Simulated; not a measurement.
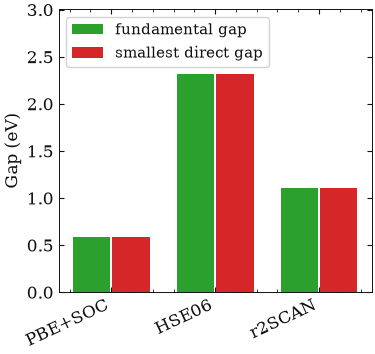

Gaps of Zn2SnO4, space group Fd-3m, 14 atoms in the cell, at several levels of theory on one cell (plane waves and PAW; edges over the mesh and the special points).

> How does the gap depend on the level, and does its kind change?

In rising order: PBE+SOC 0.59 eV, r2SCAN 1.11 eV and HSE06 2.31 eV. It is direct at every level.

Timing: 3 timed runs behind this (inputs of 14 atoms) took 6.2 to 83 s of wall time each, on one NVIDIA H100 GPU, with 2 threads of AMD EPYC 7R13 (Zen 3). The hosts were shared, so the times are rough. The program was a development build.
